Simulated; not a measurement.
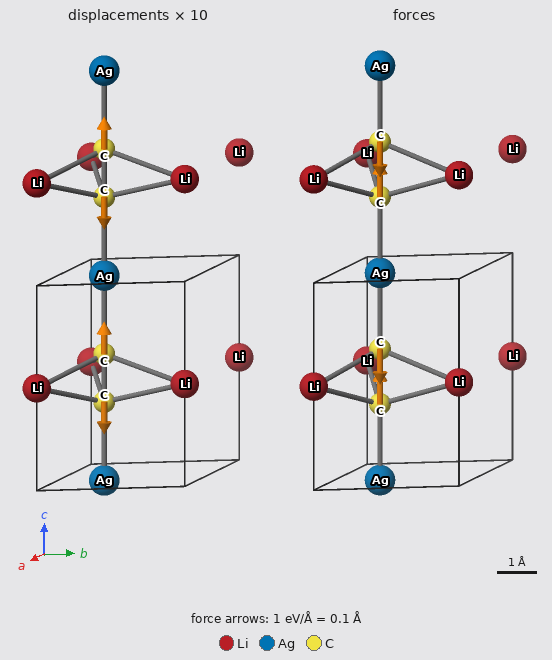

Left: a symmetric starting cell of LiAgC$_{2}$, with orange arrows for the displacements applied to it (without the part that the change of the cell carries along). Right: the displaced structure with the computed forces. Besides, the cell is strained by +1.1 % along c and −1.9 % across it (volume −2.6 %). The picture is a ball-and-stick view of the cell of the calculation, repeated 1 × 1 × 2 with one cell outlined, seen slightly off an axis.

The calculation used an electronic-structure code, DFT PBE, scalar-relativistic, plane waves, PAW. (plane-wave cutoff 420 eV; k-point mesh 9 × 9 × 6; occupations gaussian; smearing width 0.02 eV; no spin polarisation)

### Describe the distortion and the response.

The C atoms are displaced by 0.09 Å relative to the cell. No relaxation follows. The starting cell wasn't computed here and needn't be at equilibrium, so the pressure needn't be due to the change alone. Some distances before and after: C–C 1.249 → 1.435 Å, Ag–C 2.053 → 1.991 Å, C–Li 2.304 → 2.292 Å. The space group stays P-6m2 (No. 187). The pressure is −7.4 GPa (not all of it need come from the change, since the unchanged cell can be under pressure at this level too). The principal stresses (compression positive) are −25.1 GPa along c and 1.5 GPa across it. The largest forces, 9.4 eV/Å, act on 2 C atoms of the calculation's cell. The forces point straight back along the displacements (cosine −1.00).

Timing: the PBE single point behind this (4 atoms in its input) needed 10 s of wall time on one thread (processor not recorded). The program was a development build.
